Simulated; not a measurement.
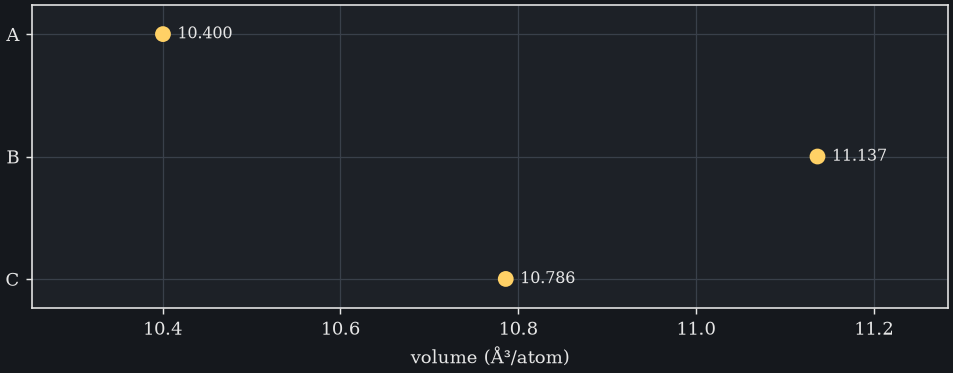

The figure shows the volume by functional for MgNi₃C, space group Pm-3m (No. 221). The labels are replaced by letters. In alphabetical order the cases are: LDA; PBE; PBE+D3(BJ).

Cell as given: a = 3.809 Å, b = 3.809 Å, c = 3.809 Å, α = 90.00°, β = 90.00°, γ = 90.00°; 5 atoms.

How it was computed, with an electronic-structure code: volume and cell lengths of one structure relaxed by several density functionals; plane waves with PAW datasets, Γ-centred k mesh. All runs: no spin polarisation.

occupations Gaussian; smearing width 0.1 eV.

The space group named is that of the starting cell.

### Which letter stands for which functional?

A: LDA (10.4 Å³/atom); B: PBE (11.1 Å³/atom); C: PBE+D3(BJ) (10.8 Å³/atom).

Keep in mind: no spin polarisation, a magnetic state may lie lower.

Cost: 3 of the runs behind this (inputs of 5 atoms) needed 32 to 46 s of wall time each, on one thread of Arm Neoverse V1 (where recorded). Some hosts were shared with other jobs. The program was a development build.
